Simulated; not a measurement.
# Single-point calculation, with input and output: CdO

System: CdO (8 atoms in the cell).
Method: DFT, PBE, dispersion d3bj, paw_fr, spin-orbit coupling.

The structure derives from a Materials Project entry. The run did not end well. Figures and captions count atoms from 1; the log counts them from 0 in places.

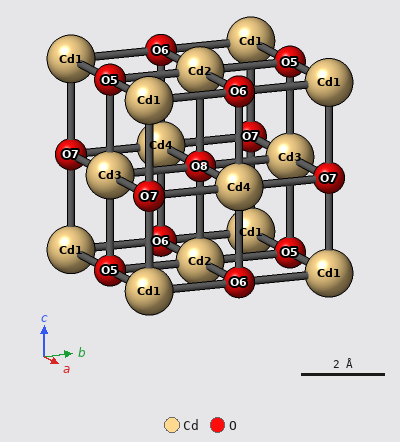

*The structure as given in the input (ball-and-stick view of the cell of the calculation, seen slightly off an axis; atoms are numbered from 1 in the order of the input).*

Near neighbours in the crystal (not all of them lie inside the picture): Cd has 6 O at 2.38 Å; O has 6 Cd at 2.38 Å.

**The input**
```yaml
crystal:
  lattice:
    - [4.7677621695, 0.0, 0.0]
    - [0.0, -4.7677621695, 0.0]
    - [0.0, 0.0, -4.7677621695]
  atoms:
    - { symbol: Cd, position: [0.0, 0.0, 0.0] }
    - { symbol: Cd, position: [0.5, 0.5, 0.0] }
    - { symbol: Cd, position: [0.5, 0.0, 0.5] }
    - { symbol: Cd, position: [0.0, 0.5, 0.5] }
    - { symbol: O, position: [0.5, 0.0, 0.0] }
    - { symbol: O, position: [0.0, 0.5, 0.0] }
    - { symbol: O, position: [0.0, 0.0, 0.5] }
    - { symbol: O, position: [0.5, 0.5, 0.5] }
basis:
  ecutwfc: 420
kpoints:
  mp_grid: { grid: [8, 8, 8] }
hamiltonian:
  xc: pbe
  dispersion: d3bj
  pseudopotentials: { kind: paw_fr }
scf:
  occupations: { method: gaussian, width: 0.1 }
output:
  forces: true
  eigenvalues: true
  stress: true
magnetization:
  noncollinear: true
  spin_orbit: true
```

Run as:
```bash
dft run input.yaml --threads 1 --pin off --max-ram 2560MiB --backend cpu --events-out ev --progress --plain --runs-dir out
```

**What the program printed**
```
Engine: dft, aarch64-unknown-linux-gnu
Pseudopotentials: kind: paw_fr
Pseudopotential: Cd, paw_fr, valence charge 20, recommended cutoff 420 eV (normal), Cd.paw#standard-fr
Pseudopotential: O, paw_fr, valence charge 6, recommended cutoff 420 eV (normal), O.paw#standard-fr
Functional definition: PBE
  parameter kappa = 0.804
  parameter beta = 0.06672455060314922
  exchange = pbe_x(kappa = kappa, mu = beta*pi^2/3)
  correlation = pbe_c(beta = beta)
non-collinear run that drives no moment, with spin-orbit: no starting moment large enough to seed its density (crystal.atoms[].spin), no starting occupations that ask for one, no magnetisation constraint and no magnetic field, so the semilocal B_xc is pinned to zero
Crystal: 8 atoms, lattice volume = 108.379 Å³
Basis set: ecut = 420 eV, 2103 PW (Γ), exchange–correlation on 64×64×64 points (8 copies of the dense FFT grid, shifted against one another)
Bands: 126, of which v1, the nominal top of the filled ones, is band 104 counted from 1 (103 counted from 0)
Symmetry: 192 space group operations + 192 with time reversal
Magnetic group: BNS 225.117 (UNI 1619), of the structure as read, at distance tolerance 4.8e-5 Å
k-points: 35 of 512
Projection manifold: j_resolved (fully-relativistic pseudo-atomic orbitals)
Non-local potential: Cd, projectors of the file, l = 0: 3, l = 1: 4, l = 2: 4, l = 3: 2
Non-local potential: O, projectors of the file, l = 0: 2, l = 1: 4, l = 2: 2
PAW form: soft (Blöchl's): semilocal exchange-correlation on the pseudo side does not see the compensation charge
PAW one-centre angular grid: Cd, 590 points (default); XC on 64 Gauss nodes
PAW one-centre angular grid: O, 110 points (default); XC on 64 Gauss nodes
Initial density: superposition of atomic densities (chi_scale 0.1, normalization cell, long waves kept (reshape's long-wave potential 0.00 eV rms))
Initial wavefunctions: pseudopotential atomic-orbital guess
Functional: x = pbe(κ = 0.804, μ = 0.2195149727645171), c = pbe(β = 0.06672455060314922)
SCF iter   1: F=—  HF=-35300.638394 eV  |F-HF|=—  |Δ(HF+E_count)|=         —  Δρ=9.24e-2  dr2=6.83e0  dr2_m=0.00e0 (ungated)  ethr=3.10e-3  |M|=0.00e0 ∫|m|=0.00e0 μB  |m|>n=0.0e0 m-floor=0.0e0 τ_xc=0.0e0  β_m=0.30  ⟨swp⟩=6.5  Hψ=10078  notcnv=0  defer=132
preconditioner: auto → Kerker (q_TF=auto, 2.710 Å⁻¹)  [metal: Δε(μ)=0.101 eV  Ē_g=14.205 eV  σ=0.100 eV  W_gap=0.49  n_scr=32 (ndim 8)  ℏωp=30.3 eV  f_vac=0.000  D(μ)=0.51/eV (n_scr^D=0)]
spin=Noncollinear: Kerker preconditioning applied to the charge; magnetization (m_x, m_y, m_z) channels mix plain (no charge-response kernel on spin).
SCF iter   2: F=—  HF=-35299.249203 eV  |F-HF|=—  |Δ(HF+E_count)|=    1.39e0  Δρ=5.07e-2  dr2=2.10e0  dr2_m=0.00e0 (ungated)  ethr=3.10e-3  |M|=0.00e0 ∫|m|=0.00e0 μB  |m|>n=0.0e0 m-floor=0.0e0 τ_xc=0.0e0  β_m=0.46  ⟨swp⟩=2.9  Hψ=3758  notcnv=0  defer=514
preconditioner: auto → Resta (q_TF=auto, 2.710 Å⁻¹)  ε∞=5.7  [insulator: Δε(μ)=0.201 eV  Ē_g=13.954 eV  σ=0.100 eV  W_gap=0.84  n_scr=32 (ndim 8)  ℏωp=30.3 eV  f_vac=0.000  D(μ)=0.25/eV (n_scr^D=0)  ε∞_Penn≈5.7]
spin=Noncollinear: Resta preconditioning applied to the charge; magnetization (m_x, m_y, m_z) channels mix plain (no charge-response kernel on spin).
SCF iter   3: F=—  HF=-35298.742053 eV  |F-HF|=—  |Δ(HF+E_count)|=   5.07e-1  Δρ=1.45e-2  dr2=1.44e-1  dr2_m=0.00e0 (ungated)  ethr=2.02e-3  |M|=0.00e0 ∫|m|=0.00e0 μB  |m|>n=0.0e0 m-floor=0.0e0 τ_xc=0.0e0  β_m=0.63  ⟨swp⟩=2.1  Hψ=3628  notcnv=0  defer=516
SCF iter   4: F=—  HF=-35298.748134 eV  |F-HF|=—  |Δ(HF+E_count)|=   6.08e-3  Δρ=3.94e-3  dr2=1.55e-2  dr2_m=0.00e0 (ungated)  ethr=1.38e-4  |M|=0.00e0 ∫|m|=0.00e0 μB  |m|>n=0.0e0 m-floor=0.0e0 τ_xc=0.0e0  β_m=0.70  ⟨swp⟩=2.1  Hψ=3442  notcnv=0  defer=510
SCF iter   5: F=—  HF=-35298.751428 eV  |F-HF|=—  |Δ(HF+E_count)|=   3.29e-3  Δρ=1.11e-3  dr2=9.60e-4  dr2_m=0.00e0 (ungated)  ethr=1.49e-5  |M|=0.00e0 ∫|m|=0.00e0 μB  |m|>n=0.0e0 m-floor=0.0e0 τ_xc=0.0e0  β_m=0.85  ⟨swp⟩=2.5  Hψ=3270  notcnv=0  defer=510
SCF iter   6: F=—  HF=-35298.752540 eV  |F-HF|=—  |Δ(HF+E_count)|=   1.11e-3  Δρ=1.95e-4  dr2=2.23e-5  dr2_m=0.00e0 (ungated)  ethr=9.23e-7  |M|=0.00e0 ∫|m|=0.00e0 μB  |m|>n=0.0e0 m-floor=0.0e0 τ_xc=0.0e0  β_m=0.93  ⟨swp⟩=2.0  Hψ=3057  notcnv=0  defer=510
SCF iter   7: F=—  HF=-35298.752759 eV  |F-HF|=—  |Δ(HF+E_count)|=   2.19e-4  Δρ=2.97e-5  dr2=6.64e-7  dr2_m=0.00e0 (ungated)  ethr=2.14e-8  |M|=0.00e0 ∫|m|=0.00e0 μB  |m|>n=0.0e0 m-floor=0.0e0 τ_xc=0.0e0  β_m=0.96  ⟨swp⟩=2.0  Hψ=3248  notcnv=0  defer=510
```

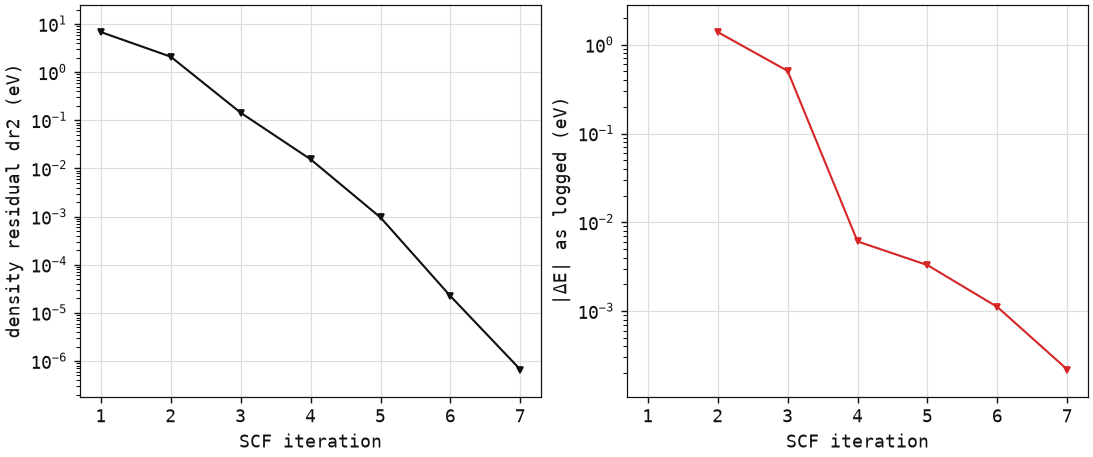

*Convergence of the self-consistent field: density residual dr2 and size of the energy change against the SCF iteration.*

The run ended after 7 iterations.

**Outcome**

```json
{"quantity": "outcome", "value": "stopped at the time limit"}
{"quantity": "space group (tolerance 0.01 Å)", "value": "Fm-3m (225)"}
{"quantity": "hardware", "value": "1 thread of Arm Neoverse N1, 90 GiB of memory available, shared host"}
{"quantity": "wall time", "value": "2.2 min"}
{"quantity": "peak memory", "value": "0.92 GiB"}
```

**Diagnosis**

Settings chosen away from the usual ones: hamiltonian.dispersion set to d3bj; hamiltonian.pseudopotentials set to {"kind": "paw_fr"}; magnetization set to {"noncollinear": true, "spin_orbit": true}. The run was cut off by its time limit, so the output is incomplete.
